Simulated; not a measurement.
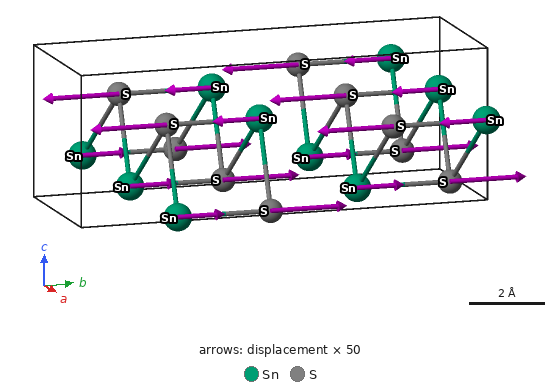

This is a relaxation of crystalline SnS (set up in Cmcm). The starting structure is drawn; purple arrows show the displacements (the part carried along by the change of the cell is left out), magnified 50 times.

A ball-and-stick model of the conventional cell (2 times the calculation's cell), repeated 2 × 1 × 1 with one cell outlined, seen slightly off an axis. Lengths and directions refer to the drawn axes.

Method: DFT LDA, scalar-relativistic, plane waves, PAW.

Input file:
```yaml
crystal:
  lattice:
    - [2.074, -5.74, 0.0]
    - [2.074, 5.74, 0.0]
    - [0.0, 0.0, 4.177]
  atoms:
    - { symbol: Sn, position: [0.88, 0.12, 0.25] }
    - { symbol: Sn, position: [0.12, 0.88, 0.75] }
    - { symbol: S, position: [0.651, 0.349, 0.25] }
    - { symbol: S, position: [0.349, 0.651, 0.75] }
basis:
  ecutwfc: 420
kpoints:
  mp_grid: { grid: [8, 8, 8] }
hamiltonian:
  xc: lda
scf:
  occupations: { method: gaussian, width: 0.02 }
output:
  forces: true
  stress: true
  eigenvalues: true
relax:
  adjacent_minimum: "off"
  f_tol: 0.005
  max_steps: 80
  cell: { stress_tol: 0.05 }
```

Command:
```bash
dft run input.yaml --threads 1 --pin off --max-ram 2560MiB --backend cpu --events-out ev --progress --plain --runs-dir out
```

### Which element moves most?

Sulfur: up to 0.043 Å, against 0.027 Å for tin.

### What happened in the run?

The energy falls by 0.209 eV per cell of the calculation in 6 accepted moves (7 points after the start). The largest force component goes from 0.57 to 0.0011 eV/Å. Pressure: −5.75 GPa at the start and 0.00 GPa at the end. The SCF was repeated once at an unchanged geometry on a basis and grid sized afresh for the cell, which shifted the energy by 1.6 meV per cell of the calculation at most. The largest moves relative to the cell, 0.043 Å, are those of S3 and S4. S3 goes along +b. By element the largest moves are S 0.043 Å, Sn 0.027 Å. The volume changes by −10.0 %, with a 4.148 → 4.004 Å (−3.5 %), b 11.480 → 11.170 Å (−2.7 %), c 4.177 → 4.002 Å (−4.2 %). Near-neighbour distances that change, for instance: Sn1–S4 2.965 → 2.844 Å, Sn1–S3 2.629 → 2.574 Å. Bond angles that change, for instance: S4–Sn1–S4 166.2° → 168.9°, Sn1–S4–Sn1 166.2° → 168.9°. The space group stays Cmcm (No. 63).

Cost: the LDA cell relaxation behind this (4 atoms in its input) took 53 s (wall time) on one thread of Intel Xeon 6975P-C (Granite Rapids), with a peak memory of 0.54 GiB. The host was shared, so the time is rough. The program was a development build.
